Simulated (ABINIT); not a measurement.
# Electronic-structure run, with input and output: Mo (part 3 of 3)

The same run, continued: Mo (1 atom in the cell); Kohn-Sham DFT of a periodic cell, PBE, PseudoDojo NC SR PBE v0.4.1 standard, no spin polarisation (ABINIT 10.8.3); cutoff 1088.46 eV, 12×12×12 k-mesh, fermi-dirac of 0.05 eV. The structure derives from a Materials Project entry.

Geometry of the input (Å; fractional positions):
```
-1.5838  1.5838  1.5838
1.5838  -1.5838  1.5838
1.5838  1.5838  -1.5838
Mo 0.0000  0.0000  0.0000
```

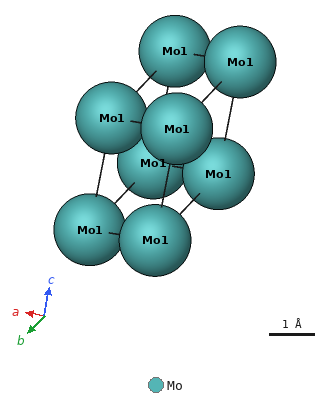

Figure 1. The structure as given in the input (spheres-only view of the cell of the calculation, seen at an oblique angle; atoms are numbered from 1 in the order of the input).

Log, continued:
```
  2.34E-13  9.17E-13  9.57E-13  9.23E-13  8.94E-13  8.93E-09  3.75E-04
 -1.6212E+00 -6.8382E-01 -6.6854E-01 -6.6854E-01  5.1406E-01  5.1406E-01
  5.4344E-01  7.0644E-01  7.0644E-01  9.5345E-01  1.0059E+00  1.0773E+00
  1.0773E+00  1.4617E+00  1.5824E+00
 Non-SCF case, kpt   28 (  0.25000  0.25000  0.25000), residuals and eigenvalues=
  5.52E-13  4.83E-13  3.68E-13  5.11E-13  4.21E-13  2.14E-13  4.28E-13  1.59E-13
  2.35E-13  2.63E-13  8.08E-13  2.37E-13  2.85E-13  2.79E-08  2.44E-08
 -1.6210E+00 -6.7426E-01 -6.7426E-01 -6.7426E-01  5.2657E-01  5.2657E-01
  5.2657E-01  7.0913E-01  7.0913E-01  9.6927E-01  1.0399E+00  1.0399E+00
  1.0399E+00  1.5652E+00  1.5652E+00
 Non-SCF case, kpt   29 (  0.28571  0.14286  0.28571), residuals and eigenvalues=
  3.03E-13  6.67E-13  2.31E-13  4.26E-13  7.42E-14  3.10E-13  6.24E-13  2.85E-13
  2.03E-13  1.57E-13  4.01E-13  1.50E-13  2.91E-13  6.34E-09  4.24E-09
 -1.6210E+00 -6.7917E-01 -6.7917E-01 -6.6364E-01  4.9749E-01  5.3891E-01
  5.3891E-01  7.0633E-01  7.0633E-01  9.7493E-01  1.0102E+00  1.0102E+00
  1.1205E+00  1.4920E+00  1.4920E+00
 Non-SCF case, kpt   30 (  0.32143  0.03571  0.32143), residuals and eigenvalues=
  6.57E-13  9.02E-13  6.23E-13  6.13E-13  7.66E-14  2.72E-13  1.33E-13  3.13E-13
  2.64E-13  5.59E-13  9.13E-13  1.29E-13  3.51E-13  1.71E-11  1.09E-11
 -1.6208E+00 -6.8268E-01 -6.8268E-01 -6.5666E-01  4.8296E-01  5.4080E-01
  5.4080E-01  7.0001E-01  7.0001E-01  9.8415E-01  9.9824E-01  9.9824E-01
  1.2219E+00  1.4178E+00  1.4178E+00
 Non-SCF case, kpt   31 (  0.35714 -0.07143  0.35714), residuals and eigenvalues=
  9.25E-13  8.50E-13  3.98E-13  9.37E-13  8.57E-13  6.76E-13  6.27E-13  2.47E-13
  4.71E-13  9.68E-13  4.10E-13  9.60E-13  9.30E-13  1.68E-12  3.39E-12
 -1.6199E+00 -6.8452E-01 -6.8452E-01 -6.5645E-01  4.9834E-01  5.2375E-01
  5.2375E-01  6.9933E-01  6.9933E-01  9.9294E-01  1.0031E+00  1.0031E+00
  1.3358E+00  1.3606E+00  1.3606E+00
 Non-SCF case, kpt   32 (  0.39286 -0.17857  0.39286), residuals and eigenvalues=
  5.16E-13  7.90E-13  4.83E-13  1.95E-13  3.73E-13  8.21E-13  4.15E-13  3.94E-13
  2.30E-13  1.91E-13  3.87E-13  3.64E-13  1.94E-13  4.07E-13  5.42E-12
 -1.6186E+00 -6.8489E-01 -6.8489E-01 -6.6274E-01  4.9181E-01  4.9181E-01
  5.4734E-01  7.1103E-01  7.1103E-01  9.9985E-01  1.0058E+00  1.0058E+00
  1.3326E+00  1.3326E+00  1.4323E+00
 Non-SCF case, kpt   33 (  0.42857 -0.28571  0.42857), residuals and eigenvalues=
  4.18E-13  1.84E-13  2.54E-13  1.31E-13  2.45E-13  1.80E-13  2.25E-13  8.18E-13
  1.55E-13  2.58E-13  6.71E-13  1.98E-13  2.70E-13  1.30E-10  1.08E-09
 -1.6170E+00 -6.8434E-01 -6.8434E-01 -6.7214E-01  4.5857E-01  4.5857E-01
  6.2456E-01  7.3195E-01  7.3195E-01  9.8989E-01  9.8989E-01  9.9827E-01
  1.3382E+00  1.3382E+00  1.4387E+00
 Non-SCF case, kpt   34 (  0.46429 -0.39286  0.46429), residuals and eigenvalues=
  5.76E-13  2.94E-13  2.35E-13  1.74E-13  1.97E-13  7.76E-13  2.30E-13  3.55E-13
  3.66E-13  3.96E-13  2.98E-13  1.84E-13  5.79E-13  2.03E-11  1.38E-12
 -1.6158E+00 -6.8360E-01 -6.8360E-01 -6.8016E-01  4.3487E-01  4.3487E-01
  7.1349E-01  7.5408E-01  7.5408E-01  9.6405E-01  9.6405E-01  9.7619E-01
  1.3590E+00  1.3590E+00  1.3668E+00
 Non-SCF case, kpt   35 (  0.50000 -0.50000  0.50000), residuals and eigenvalues=
  4.54E-13  3.17E-13  8.25E-13  4.83E-13  1.61E-13  2.85E-13  2.80E-13  4.55E-13
  2.77E-13  2.02E-13  4.99E-13  2.75E-13  6.08E-13  4.12E-13  4.12E-13
 -1.6153E+00 -6.8327E-01 -6.8327E-01 -6.8327E-01  4.2640E-01  4.2640E-01
  7.6449E-01  7.6449E-01  7.6449E-01  9.5105E-01  9.5105E-01  9.5105E-01
  1.3328E+00  1.3695E+00  1.3695E+00

--- !ResultsGS
iteration_state: {dtset: 2, }
comment   : Summary of ground state results
lattice_vectors:
- [ -2.9929652,   2.9929652,   2.9929652, ]
- [  2.9929652,  -2.9929652,   2.9929652, ]
- [  2.9929652,   2.9929652,  -2.9929652, ]
lattice_lengths: [   5.18397,    5.18397,    5.18397, ]
lattice_angles: [109.471, 109.471, 109.471, ] # degrees, (23, 13, 12)
lattice_volume:   1.0724202E+02
convergence: {deltae:  0.000E+00, res2:  0.000E+00, residm:  9.805E-13, diffor:  0.000E+00, }
etotal    :  -7.02792101E+01
entropy   :   0.00000000E+00
fermie    :   6.20048676E-01
cartesian_stress_tensor: null
pressure_GPa: null
xred      :
- [  0.0000E+00,   0.0000E+00,   0.0000E+00, Mo]
cartesian_forces: null
force_length_stats: {min: null, max: null, mean: null, }
...

 Integrated electronic density in atomic spheres:
 ------------------------------------------------
 Atom  Sphere_radius  Integrated_density
    1        2.00000         10.49327017
================================================================================

 ----iterations are completed or convergence reached----

 Mean square residual over all n,k,spin=   43.610E-14; max=  98.054E-14
 reduced coordinates (array xred) for    1 atoms
       0.000000000000      0.000000000000      0.000000000000

 cartesian coordinates (angstrom) at end:
    1      0.00000000000000     0.00000000000000     0.00000000000000
 length scales=  1.889726125908  1.889726125908  1.889726125908 bohr
              =  1.000000000000  1.000000000000  1.000000000000 angstroms
 Eigenvalues (   eV  ) for nkpt=  35  k points:
 kpt#   1, nband= 15, wtk=  1.00000, kpt=  0.0000  0.0000  0.0000 (reduced coord)
 -44.37603  -17.67550  -17.67550  -17.67550    9.73932   15.58574   15.58574   15.58574
  18.54314   18.54314   31.81790   31.81790   31.81790   42.98505   42.98541
 kpt#   2, nband= 15, wtk=  1.00000, kpt=  0.0625 -0.0625  0.0625 (reduced coord)
 -44.35771  -17.74933  -17.70905  -17.70905   10.07600   15.56741   15.56741   15.73495
  18.10897   18.69735   32.16197   32.37705   32.37705   39.98897   43.61216
 kpt#   3, nband= 15, wtk=  1.00000, kpt=  0.1250 -0.1250  0.1250 (reduced coord)
 -44.30645  -17.94065  -17.80532  -17.80532   10.99700   15.58454   15.58454   16.17373
  17.01840   19.11044   32.99179   33.89510   33.89510   36.12540   44.20266
 kpt#   4, nband= 15, wtk=  1.00000, kpt=  0.1875 -0.1875  0.1875 (reduced coord)
 -44.23233  -18.17775  -17.95125  -17.95125   12.21782   15.66001   15.78918   15.78918
  16.87351   19.64374   33.25620   33.98326   35.66498   35.66498   42.02057
 kpt#   5, nband= 15, wtk=  1.00000, kpt=  0.2500 -0.2500  0.2500 (reduced coord)
 -44.14910  -18.38669  -18.12594  -18.12594   13.19065   14.32479   16.31254   16.31254
  17.77941   20.25790   32.06644   34.96329   35.26550   35.26550   42.34430
 kpt#   6, nband= 15, wtk=  1.00000, kpt=  0.3125 -0.3125  0.3125 (reduced coord)
 -44.07066  -18.52297  -18.30300  -18.30300   13.18015   13.27809   17.21971   17.21971
  18.79809   21.35447   32.59640   32.59640   32.66336   35.85700   43.68356
 kpt#   7, nband= 15, wtk=  1.00000, kpt=  0.3750 -0.3750  0.3750 (reduced coord)
 -44.00807  -18.58282  -18.45470  -18.45470   12.31682   12.60633   18.49356   18.49356
  19.78160   23.10917   29.64779   29.64779   34.38366   36.59481   40.81502
 kpt#   8, nband= 15, wtk=  1.00000, kpt=  0.4375 -0.4375  0.4375 (reduced coord)
 -43.96833  -18.59422  -18.55675  -18.55675   11.78314   11.88933   19.95338   19.95338
  20.52240   24.97279   27.10100   27.10100   36.15941   37.09075   37.83997
 kpt#   9, nband= 15, wtk=  1.00000, kpt=  0.5000 -0.5000  0.5000 (reduced coord)
 -43.95477  -18.59270  -18.59270  -18.59270   11.60287   11.60287   20.80278   20.80278
  20.80278   25.87935   25.87935   25.87935   36.26608   37.26682   37.26682
 kpt#  10, nband= 15, wtk=  1.00000, kpt=  0.4167 -0.4167  0.5000 (reduced coord)
 -43.96660  -18.62116  -18.56095  -18.53493   11.78376   11.84018   19.78657   19.98176
  20.84932   25.76353   26.25970   26.92208   36.68063   36.96222   37.46331
 kpt#  11, nband= 15, wtk=  1.00000, kpt=  0.3333 -0.3333  0.5000 (reduced coord)
 -43.99878  -18.69818  -18.47331  -18.37509   12.24385   12.53702   17.93263   18.39722
  20.97855   25.30594   26.89041   28.85049   35.71330   36.45512   39.87564
 kpt#  12, nband= 15, wtk=  1.00000, kpt=  0.2500 -0.2500  0.5000 (reduced coord)
 -44.04247  -18.80179  -18.35142  -18.15177   12.63761   13.65090   16.16569   17.22777
  21.16014   24.30435   27.43169   30.75740   33.94834   36.43737   42.89742
 kpt#  13, nband= 15, wtk=  1.00000, kpt=  0.1667 -0.1667  0.5000 (reduced coord)
 -44.08585  -18.90360  -18.22690  -17.92224   12.43615   14.77572   15.11810   17.26296
  21.34803   22.74867   27.86023   31.76203   32.40514   37.18442   43.07045
 kpt#  14, nband= 15, wtk=  1.00000, kpt=  0.0833 -0.0833  0.5000 (reduced coord)
 -44.11742  -18.97704  -18.13400  -17.74995   11.92369   13.89524   16.85427   18.08620
  20.86141   21.48989   28.15736   29.78843   33.63121   38.38648   42.45801
 kpt#  15, nband= 15, wtk=  1.00000, kpt=  0.0000  0.0000  0.5000 (reduced coord)
 -44.12894  -19.00369  -18.09961  -17.68594   11.69372   13.59415   18.47101   18.56438
  19.17691   21.54277   28.28931   28.91858   34.11811   39.08054   42.09169
 kpt#  16, nband= 15, wtk=  1.00000, kpt=  0.0000  0.0000  0.4167 (reduced coord)
 -44.14583  -18.91988  -18.07213  -17.68519   11.79825   13.70389   17.57984   18.62956
  19.08872   20.90977   29.15211   29.33391   35.11287   39.72418   40.83254
 kpt#  17, nband= 15, wtk=  1.00000, kpt=  0.0000  0.0000  0.3333 (reduced coord)
 -44.19173  -18.68754  -17.99641  -17.68320   11.96662   14.01701   16.19381   18.34052
  18.89069   19.48593   30.43100   31.07846   37.59940   38.35589   40.95103
 kpt#  18, nband= 15, wtk=  1.00000, kpt=  0.0000  0.0000  0.2500 (reduced coord)
 -44.25384  -18.36159  -17.89138  -17.68055   11.69392   14.48127   15.37778   17.95206
  18.02803   18.70199   31.72523   32.91528   35.83348   39.03912   40.79150
 kpt#  19, nband= 15, wtk=  1.00000, kpt=  0.0000  0.0000  0.1667 (reduced coord)
 -44.31526  -18.02469  -17.78444  -17.67798   10.82691   14.99833   15.40939   16.68515
  17.99030   18.58943   32.29988   33.29275   33.72744   39.06069   40.84760
 kpt#  20, nband= 15, wtk=  1.00000, kpt=  0.0000  0.0000  0.0833 (reduced coord)
 -44.35981  -17.77036  -17.70489  -17.67615   10.03734   15.42009   15.55493   15.86728
  18.31418   18.54932   32.02586   32.31773   32.35981   41.03456   42.23274
 kpt#  21, nband= 15, wtk=  1.00000, kpt=  0.0000  0.0000  0.0000 (reduced coord)
 -44.37603  -17.67550  -17.67550  -17.67550    9.73932   15.58574   15.58574   15.58574
  18.54314   18.54314   31.81790   31.81790   31.81790   42.98505   42.98541
 kpt#  22, nband= 15, wtk=  1.00000, kpt=  0.0357  0.0357  0.0357 (reduced coord)
 -44.35823  -17.78893  -17.68729  -17.68729   10.06666   15.44575   15.44575   15.95523
  18.42713   18.42713   32.04097   32.37855   32.37855   41.59510   41.59511
 kpt#  23, nband= 15, wtk=  1.00000, kpt=  0.0714  0.0714  0.0714 (reduced coord)
 -44.31018  -18.07576  -17.72515  -17.72515   10.94462   15.01809   15.01809   17.07401
  18.31601   18.31601   32.70962   33.24891   33.24891   40.66578   40.66733
 kpt#  24, nband= 15, wtk=  1.00000, kpt=  0.1071  0.1071  0.1071 (reduced coord)
 -44.24604  -18.40917  -17.79454  -17.79454   12.13397   14.44778   14.44778   18.43791
  18.43791   18.91332   32.87987   32.87987   33.82210   36.87585   42.31313
 kpt#  25, nband= 15, wtk=  1.00000, kpt=  0.1429  0.1429  0.1429 (reduced coord)
 -44.18373  -18.65597  -17.89917  -17.89917   13.38170   14.00335   14.00335   18.72021
  18.72021   21.28422   31.66915   31.66915   32.73512   35.37501   42.88555
 kpt#  26, nband= 15, wtk=  1.00000, kpt=  0.1786  0.1786  0.1786 (reduced coord)
 -44.13809  -18.72834  -18.03579  -18.03579   13.84536   13.84536   14.40272   19.01647
  19.01647   23.79820   29.34440   30.42651   30.42651   37.36243   42.31116
 kpt#  27, nband= 15, wtk=  1.00000, kpt=  0.2143  0.2143  0.2143 (reduced coord)
 -44.11505  -18.60762  -18.19185  -18.19185   13.98824   13.98824   14.78770   19.22324
  19.22324   25.94468   27.37098   29.31434   29.31434   39.77401   43.05895
 kpt#  28, nband= 15, wtk=  1.00000, kpt=  0.2500  0.2500  0.2500 (reduced coord)
 -44.10985  -18.34750  -18.34750  -18.34750   14.32879   14.32879   14.32879   19.29637
  19.29637   26.37523   28.29677   28.29677   28.29677   42.59104   42.59104
 kpt#  29, nband= 15, wtk=  1.00000, kpt=  0.2857  0.1429  0.2857 (reduced coord)
 -44.11036  -18.48129  -18.48129  -18.05855   13.53738   14.66447   14.66447   19.22011
  19.22011   26.52922   27.48866   27.48866   30.48984   40.60024   40.60024
 kpt#  30, nband= 15, wtk=  1.00000, kpt=  0.3214  0.0357  0.3214 (reduced coord)
 -44.10338  -18.57664  -18.57664  -17.86874   13.14191   14.71587   14.71587   19.04822
  19.04822   26.77998   27.16355   27.16355   33.25055   38.57970   38.57970
 kpt#  31, nband= 15, wtk=  1.00000, kpt=  0.3571 -0.0714  0.3571 (reduced coord)
 -44.08095  -18.62684  -18.62684  -17.86282   13.56039   14.25185   14.25185   19.02983
  19.02983   27.01939   27.29675   27.29675   36.34965   37.02448   37.02448
 kpt#  32, nband= 15, wtk=  1.00000, kpt=  0.3929 -0.1786  0.3929 (reduced coord)
 -44.04388  -18.63694  -18.63694  -18.03394   13.38293   13.38293   14.89399   19.34815
  19.34815   27.20744   27.36924   27.36924   36.26304   36.26304   38.97565
 kpt#  33, nband= 15, wtk=  1.00000, kpt=  0.4286 -0.2857  0.4286 (reduced coord)
 -44.00149  -18.62197  -18.62197  -18.28998   12.47839   12.47839   16.99520   19.91741
  19.91741   26.93633   26.93633   27.16442   36.41498   36.41498   39.14826
 kpt#  34, nband= 15, wtk=  1.00000, kpt=  0.4643 -0.3929  0.4643 (reduced coord)
 -43.96768  -18.60166  -18.60166  -18.50820   11.83347   11.83347   19.41502   20.51957
  20.51957   26.23305   26.23305   26.56353   36.97979   36.97979   37.19279
 kpt#  35, nband= 15, wtk=  1.00000, kpt=  0.5000 -0.5000  0.5000 (reduced coord)
 -43.95477  -18.59270  -18.59270  -18.59270   11.60287   11.60287   20.80278   20.80278
  20.80278   25.87935   25.87935   25.87935   36.26608   37.26682   37.26682

== END DATASET(S) ==============================================================
================================================================================

 -outvars: echo values of variables after computation  --------
            acell      1.8897261259E+00  1.8897261259E+00  1.8897261259E+00 Bohr
           etotal1    -7.0279210055E+01
            fcart1    -0.0000000000E+00 -0.0000000000E+00 -0.0000000000E+00
            rprim     -1.5838089719E+00  1.5838089719E+00  1.5838089719E+00
                       1.5838089719E+00 -1.5838089719E+00  1.5838089719E+00
                       1.5838089719E+00  1.5838089719E+00 -1.5838089719E+00
           strten1     5.6003755793E-05  5.6003755793E-05  5.6003755793E-05
                       0.0000000000E+00  0.0000000000E+00  0.0000000000E+00
 Calculation completed.
```

The command was `abinit run.abi > log 2>&1`.
